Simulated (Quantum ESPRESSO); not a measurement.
## Run report: AlNi, relaxation of cell and atoms (part 1 of 3)

AlNi (Pm-3m, 2 atoms in the cell), computed with Kohn-Sham DFT of a periodic cell, PBEsol, GBRV 1.5 PBEsol (Quantum ESPRESSO 7.5).

The structure derives from an entry of the Crystallography Open Database.

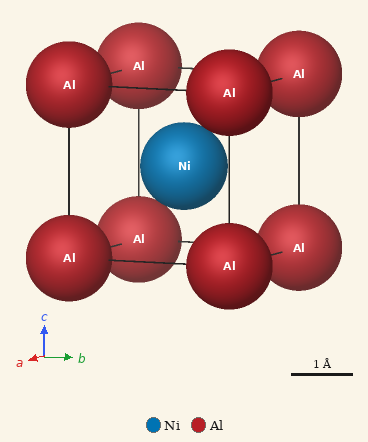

**Figure 1.** The input geometry (spheres-only view of the cell of the calculation, seen slightly off an axis). An atom can appear more than once, as a periodic image.

## Results in brief

```json
{"quantity": "outcome", "value": "converged"}
{"quantity": "space group (tolerance 0.01 Å)", "value": "Pm-3m (221)"}
{"quantity": "electrons treated", "value": "21"}
{"quantity": "free energy", "value": "−4759.8931 eV"}
{"quantity": "Fermi energy", "value": "13.828 eV"}
{"quantity": "gap on the k-point mesh", "value": "none (metallic)"}
{"quantity": "net moment of the cell", "value": "0.00 μB"}
{"quantity": "integrated absolute moment", "value": "0.00 μB"}
{"quantity": "pressure", "value": "−0.03 GPa"}
{"quantity": "final volume", "value": "23.56 Å³"}
{"quantity": "largest force (length of the vector) at the end", "value": "under 0.001 eV/Å"}
{"quantity": "final cell", "value": "a = 2.867 Å, b = 2.867 Å, c = 2.867 Å, α = 90.00°, β = 90.00°, γ = 90.00°"}
{"quantity": "hardware", "value": "2 threads of Intel Xeon @ 2.50GHz (Skylake/Cascade Lake), 96 GiB of memory available, shared host"}
{"quantity": "wall time", "value": "4.3 min (CPU time 8.5 min)"}
{"quantity": "peak memory", "value": "0.28 GiB"}
```

Points of doubt noted for this run: coarse mesh.

## Input
```
&CONTROL
  calculation = 'vc-relax'
  prefix = 'pwscf'
  outdir = './tmp'
  pseudo_dir = './pseudo'
  tprnfor = .true.
  tstress = .true.
  disk_io = 'low'
  nstep = 40
  forc_conv_thr = 0.0004
  etot_conv_thr = 1d-05
/
&SYSTEM
  ibrav = 0
  nat = 2
  ntyp = 2
  ecutwfc = 45
  ecutrho = 360
  nbnd = 40
  occupations = 'smearing'
  smearing = 'fd'
  degauss = 0.00367493
  noncolin = .true.
  starting_magnetization(1) = 0.05
  angle1(1) = 110.76
  angle2(1) = -49.82
  starting_magnetization(2) = 0
/
&ELECTRONS
  conv_thr = 4d-10
  electron_maxstep = 120
  mixing_beta = 0.3
/
&IONS
  ion_dynamics = 'bfgs'
/
&CELL
  cell_dynamics = 'bfgs'
  press = 0
  press_conv_thr = 0.3
/
ATOMIC_SPECIES
Ni    58.6934 ni_pbesol_v1.4.uspp.F.UPF
Al    26.9815 al_pbesol_v1.uspp.F.UPF
CELL_PARAMETERS angstrom
   2.8810000000    0.0000000000    0.0000000000
   0.0000000000    2.8810000000    0.0000000000
   0.0000000000    0.0000000000    2.8810000000
ATOMIC_POSITIONS angstrom
Ni     1.4405000000    1.4405000000    1.4405000000
Al     0.0000000000    0.0000000000    0.0000000000
K_POINTS automatic
5 5 5 0 0 0
```

Launch command:
```bash
OMP_NUM_THREADS=1 mpirun -n 2 pw.x -nk 2 -in pw.in > pw.out
```

## What the program printed
```
This program is part of the open-source Quantum ESPRESSO suite
     for quantum simulation of materials; please cite
         "P. Giannozzi et al., J. Phys.:Condens. Matter 21 395502 (2009);
         "P. Giannozzi et al., J. Phys.:Condens. Matter 29 465901 (2017);
         "P. Giannozzi et al., J. Chem. Phys. 152 154105 (2020);
          URL
     in publications or presentations arising from this work. More details at

     Fixed quantization axis for GGA:     0.603301   -0.714416   -0.354454
     Message from routine setup:
     using ibrav=0 with symmetry is DISCOURAGED, use correct ibrav instead

     K-points division:     npool     =       2
     Subspace diagonalization in iterative solution of the eigenvalue problem:
     a serial algorithm will be used

     G-vector sticks info
     --------------------
     sticks:   dense  smooth     PW     G-vecs:    dense   smooth      PW
     Sum         853     421    137                18805     6619    1189

     Using Slab Decomposition

     bravais-lattice index     =            0
     lattice parameter (alat)  =       5.4443  a.u.
     unit-cell volume          =     161.3713 (a.u.)^3
     number of atoms/cell      =            2
     number of atomic types    =            2
     number of electrons       =        21.00
     number of Kohn-Sham states=           40
     kinetic-energy cutoff     =      45.0000  Ry
     charge density cutoff     =     360.0000  Ry
     scf convergence threshold =      4.0E-10
     mixing beta               =       0.3000
     number of iterations used =            8  plain     mixing
     energy convergence thresh.=      1.0E-05
     force convergence thresh. =      4.0E-04
     press convergence thresh. =      3.0E-01
     Exchange-correlation= SLA  PW   PSX  PSC
                           (   1   4  10   8   0   0   0)
     nstep                     =           40

     Noncollinear calculation without spin-orbit

     celldm(1)=   5.444301  celldm(2)=   0.000000  celldm(3)=   0.000000
     celldm(4)=   0.000000  celldm(5)=   0.000000  celldm(6)=   0.000000

     crystal axes: (cart. coord. in units of alat)
               a(1) = (   1.000000   0.000000   0.000000 )
               a(2) = (   0.000000   1.000000   0.000000 )
               a(3) = (   0.000000   0.000000   1.000000 )

     reciprocal axes: (cart. coord. in units 2 pi/alat)
               b(1) = (  1.000000  0.000000  0.000000 )
               b(2) = (  0.000000  1.000000  0.000000 )
               b(3) = (  0.000000  0.000000  1.000000 )

     PseudoPot. # 1 for Ni read from file:
     ni_pbesol_v1.4.uspp.F.UPF
     Pseudo is Ultrasoft + core correction, Zval = 18.0
     Generated by new atomic code, or converted to UPF format
     Using radial grid of  865 points,  6 beta functions with:
                l(1) =   0
                l(2) =   0
                l(3) =   1
                l(4) =   1
                l(5) =   2
                l(6) =   2
     Q(r) pseudized with 10 coefficients,  rinner =    0.980   0.980   0.980
                                                       0.980   0.980

     PseudoPot. # 2 for Al read from file:
     al_pbesol_v1.uspp.F.UPF
     Pseudo is Ultrasoft + core correction, Zval =  3.0
     Generated by new atomic code, or converted to UPF format
     Using radial grid of  893 points,  3 beta functions with:
                l(1) =   0
                l(2) =   1
                l(3) =   2
     Q(r) pseudized with  8 coefficients,  rinner =    0.900   0.900   0.900
                                                       0.900   0.900

     atomic species   valence    mass     pseudopotential
     Ni               18.00    58.69340     Ni( 1.00)
     Al                3.00    26.98150     Al( 1.00)

      2 Sym. Ops., with inversion, found

   Cartesian axes

     site n.     atom                  positions (alat units)
         1        Ni     tau(   1) = (   0.5000000   0.5000000   0.5000000  )
         2        Al     tau(   2) = (   0.0000000   0.0000000   0.0000000  )

     number of k points=    63  Fermi-Dirac smearing, width (Ry)=  0.0037
                       cart. coord. in units 2pi/alat
        k(    1) = (   0.0000000   0.0000000   0.0000000), wk =   0.0080000
        k(    2) = (   0.0000000   0.0000000   0.2000000), wk =   0.0160000
        k(    3) = (   0.0000000   0.0000000   0.4000000), wk =   0.0160000
        k(    4) = (   0.0000000   0.2000000   0.2000000), wk =   0.0160000
        k(    5) = (   0.0000000   0.2000000   0.4000000), wk =   0.0160000
        k(    6) = (   0.0000000   0.4000000   0.4000000), wk =   0.0160000
        k(    7) = (   0.2000000   0.2000000   0.2000000), wk =   0.0160000
        k(    8) = (   0.2000000   0.2000000   0.4000000), wk =   0.0160000
        k(    9) = (   0.2000000   0.4000000   0.4000000), wk =   0.0160000
        k(   10) = (   0.4000000   0.4000000   0.4000000), wk =   0.0160000
        k(   11) = (   0.2000000   0.0000000   0.0000000), wk =   0.0160000
        k(   12) = (   0.0000000   0.2000000   0.0000000), wk =   0.0160000
        k(   13) = (   0.4000000   0.0000000   0.0000000), wk =   0.0160000
        k(   14) = (   0.0000000   0.4000000   0.0000000), wk =   0.0160000
        k(   15) = (   0.0000000   0.2000000  -0.2000000), wk =   0.0160000
        k(   16) = (   0.2000000   0.0000000  -0.2000000), wk =   0.0160000
        k(   17) = (  -0.2000000   0.0000000  -0.2000000), wk =   0.0160000
        k(   18) = (   0.2000000  -0.2000000   0.0000000), wk =   0.0160000
        k(   19) = (  -0.2000000  -0.2000000   0.0000000), wk =   0.0160000
        k(   20) = (   0.0000000   0.2000000  -0.4000000), wk =   0.0160000
        k(   21) = (   0.2000000   0.0000000  -0.4000000), wk =   0.0160000
        k(   22) = (  -0.2000000   0.0000000  -0.4000000), wk =   0.0160000
        k(   23) = (   0.4000000  -0.2000000   0.0000000), wk =   0.0160000
        k(   24) = (  -0.4000000  -0.2000000   0.0000000), wk =   0.0160000
        k(   25) = (   0.0000000   0.4000000   0.2000000), wk =   0.0160000
        k(   26) = (   0.0000000   0.4000000  -0.2000000), wk =   0.0160000
        k(   27) = (   0.2000000   0.4000000   0.0000000), wk =   0.0160000
        k(   28) = (  -0.2000000   0.4000000   0.0000000), wk =   0.0160000
        k(   29) = (   0.4000000   0.0000000   0.2000000), wk =   0.0160000
        k(   30) = (   0.4000000   0.0000000  -0.2000000), wk =   0.0160000
        k(   31) = (   0.0000000   0.4000000  -0.4000000), wk =   0.0160000
        k(   32) = (   0.4000000   0.0000000  -0.4000000), wk =   0.0160000
        k(   33) = (  -0.4000000   0.0000000  -0.4000000), wk =   0.0160000
        k(   34) = (   0.4000000  -0.4000000   0.0000000), wk =   0.0160000
        k(   35) = (  -0.4000000  -0.4000000   0.0000000), wk =   0.0160000
        k(   36) = (  -0.2000000   0.2000000  -0.2000000), wk =   0.0160000
        k(   37) = (   0.2000000  -0.2000000  -0.2000000), wk =   0.0160000
        k(   38) = (   0.2000000   0.2000000  -0.2000000), wk =   0.0160000
        k(   39) = (  -0.2000000   0.2000000  -0.4000000), wk =   0.0160000
        k(   40) = (   0.2000000  -0.2000000  -0.4000000), wk =   0.0160000
        k(   41) = (   0.2000000   0.2000000  -0.4000000), wk =   0.0160000
        k(   42) = (   0.4000000  -0.2000000   0.2000000), wk =   0.0160000
        k(   43) = (  -0.4000000  -0.2000000  -0.2000000), wk =   0.0160000
        k(   44) = (   0.4000000   0.2000000  -0.2000000), wk =   0.0160000
        k(   45) = (  -0.4000000   0.2000000   0.2000000), wk =   0.0160000
        k(   46) = (  -0.2000000   0.4000000   0.2000000), wk =   0.0160000
        k(   47) = (  -0.2000000  -0.4000000  -0.2000000), wk =   0.0160000
        k(   48) = (   0.2000000   0.4000000  -0.2000000), wk =   0.0160000
        k(   49) = (   0.2000000  -0.4000000   0.2000000), wk =   0.0160000
        k(   50) = (  -0.2000000   0.4000000  -0.4000000), wk =   0.0160000
        k(   51) = (   0.2000000  -0.4000000  -0.4000000), wk =   0.0160000
        k(   52) = (   0.4000000   0.2000000  -0.4000000), wk =   0.0160000
        k(   53) = (  -0.4000000  -0.2000000  -0.4000000), wk =   0.0160000
        k(   54) = (   0.4000000  -0.2000000   0.4000000), wk =   0.0160000
        k(   55) = (  -0.4000000   0.2000000   0.4000000), wk =   0.0160000
        k(   56) = (   0.4000000  -0.4000000   0.2000000), wk =   0.0160000
        k(   57) = (  -0.4000000  -0.4000000  -0.2000000), wk =   0.0160000
        k(   58) = (   0.4000000   0.4000000  -0.2000000), wk =   0.0160000
        k(   59) = (  -0.4000000   0.4000000   0.2000000), wk =   0.0160000
        k(   60) = (   0.2000000   0.4000000  -0.4000000), wk =   0.0160000
        k(   61) = (  -0.4000000   0.4000000  -0.4000000), wk =   0.0160000
        k(   62) = (   0.4000000  -0.4000000  -0.4000000), wk =   0.0160000
        k(   63) = (   0.4000000   0.4000000  -0.4000000), wk =   0.0160000

     Dense  grid:    18805 G-vectors     FFT dimensions: (  36,  36,  36)

     Smooth grid:     6619 G-vectors     FFT dimensions: (  24,  24,  24)

     Check: negative core charge=   -0.000003
     Generating pointlists ...
     new r_m :   0.3572 (alat units)  1.9449 (a.u.) for type    1
     new r_m :   0.3572 (alat units)  1.9449 (a.u.) for type    2

     Initial potential from superposition of free atoms

     starting charge      18.9976, renormalised to      21.0000

 ==============================================================================
     atom number    1 relative position :    0.5000   0.5000   0.5000
     charge :    17.828682  (integrated on a sphere of radius 0.357)
     magnetization :          0.522821   -0.619113   -0.307170
     magnetization/charge:    0.029325   -0.034726   -0.017229
     polar coord.: r, theta, phi [deg] :     0.866600  110.760000  -49.820000

 ==============================================================================

 ==============================================================================
     atom number    2 relative position :    0.0000   0.0000   0.0000
     charge :     1.250883  (integrated on a sphere of radius 0.357)
     magnetization :          0.000804   -0.000952   -0.000473
     magnetization/charge:    0.000643   -0.000761   -0.000378
     polar coord.: r, theta, phi [deg] :     0.001333  110.760000  -49.820000

 ==============================================================================
     Starting wfcs are   34 randomized atomic wfcs +    6 random wfcs

     Self-consistent Calculation

     iteration #  1     ecut=    45.00 Ry     beta= 0.30
     Davidson diagonalization with overlap
     ethr =  1.00E-02,  avg # of iterations =  6.6

     total energy              =    -334.43425414 Ry
     estimated scf accuracy    <      54.63638890 Ry

     total magnetization       =     0.04    -0.05    -0.02 Bohr mag/cell
     absolute magnetization    =     0.07 Bohr mag/cell

     iteration #  2     ecut=    45.00 Ry     beta= 0.30
     Davidson diagonalization with overlap
     ethr =  1.00E-02,  avg # of iterations =  3.0

     total energy              =    -349.39941044 Ry
     estimated scf accuracy    <      12.49741625 Ry

     total magnetization       =     0.02    -0.02    -0.01 Bohr mag/cell
     absolute magnetization    =     0.04 Bohr mag/cell

     iteration #  3     ecut=    45.00 Ry     beta= 0.30
     Davidson diagonalization with overlap
     ethr =  1.00E-02,  avg # of iterations =  2.0

     total energy              =    -349.92134504 Ry
     estimated scf accuracy    <       1.91033726 Ry

     total magnetization       =     0.02    -0.02    -0.01 Bohr mag/cell
     absolute magnetization    =     0.07 Bohr mag/cell

     iteration #  4     ecut=    45.00 Ry     beta= 0.30
     Davidson diagonalization with overlap
     ethr =  9.10E-03,  avg # of iterations =  1.0

     total energy              =    -350.03276684 Ry
     estimated scf accuracy    <       0.57213964 Ry

     total magnetization       =     0.03    -0.04    -0.02 Bohr mag/cell
     absolute magnetization    =     0.12 Bohr mag/cell

     iteration #  5     ecut=    45.00 Ry     beta= 0.30
     Davidson diagonalization with overlap
     ethr =  2.72E-03,  avg # of iterations =  2.0

     total energy              =    -349.56908875 Ry
     estimated scf accuracy    <       1.64026243 Ry

     total magnetization       =     0.01    -0.01    -0.01 Bohr mag/cell
     absolute magnetization    =     0.06 Bohr mag/cell

     iteration #  6     ecut=    45.00 Ry     beta= 0.30
     Davidson diagonalization with overlap
     ethr =  2.72E-03,  avg # of iterations =  1.9

     total energy              =    -349.87141426 Ry
     estimated scf accuracy    <       0.20324343 Ry

     total magnetization       =     0.13    -0.15    -0.08 Bohr mag/cell
     absolute magnetization    =     0.22 Bohr mag/cell

     iteration #  7     ecut=    45.00 Ry     beta= 0.30
     Davidson diagonalization with overlap
     ethr =  9.68E-04,  avg # of iterations =  1.0

     total energy              =    -349.86224556 Ry
     estimated scf accuracy    <       0.17940990 Ry

     total magnetization       =     0.14    -0.16    -0.08 Bohr mag/cell
     absolute magnetization    =     0.23 Bohr mag/cell

     iteration #  8     ecut=    45.00 Ry     beta= 0.30
     Davidson diagonalization with overlap
     ethr =  8.54E-04,  avg # of iterations =  1.0

     total energy              =    -349.83470146 Ry
     estimated scf accuracy    <       0.13191748 Ry

     total magnetization       =     0.15    -0.17    -0.09 Bohr mag/cell
     absolute magnetization    =     0.25 Bohr mag/cell

     iteration #  9     ecut=    45.00 Ry     beta= 0.30
     Davidson diagonalization with overlap
     ethr =  6.28E-04,  avg # of iterations =  1.0

     total energy              =    -349.84453807 Ry
     estimated scf accuracy    <       0.00242406 Ry

     total magnetization       =     0.13    -0.16    -0.08 Bohr mag/cell
     absolute magnetization    =     0.22 Bohr mag/cell

     iteration # 10     ecut=    45.00 Ry     beta= 0.30
     Davidson diagonalization with overlap
     ethr =  1.15E-05,  avg # of iterations =  2.9

     total energy              =    -349.84669085 Ry
     estimated scf accuracy    <       0.00622113 Ry

     total magnetization       =     0.10    -0.12    -0.06 Bohr mag/cell
     absolute magnetization    =     0.17 Bohr mag/cell

[... 62 further cycles ...]
     iteration # 26     ecut=    45.00 Ry     beta= 0.30
     Davidson diagonalization with overlap
     ethr =  1.42E-13,  avg # of iterations =  3.0

     total energy              =    -349.84569215 Ry
     estimated scf accuracy    <          5.1E-12 Ry

     total magnetization       =    -0.00     0.00    -0.00 Bohr mag/cell
     absolute magnetization    =     0.00 Bohr mag/cell

     iteration # 27     ecut=    45.00 Ry     beta= 0.30
     Davidson diagonalization with overlap
     ethr =  1.00E-13,  avg # of iterations =  2.0

     total energy              =    -349.84569215 Ry
     estimated scf accuracy    <          6.9E-12 Ry

     total magnetization       =    -0.00     0.00    -0.00 Bohr mag/cell
     absolute magnetization    =     0.00 Bohr mag/cell
```
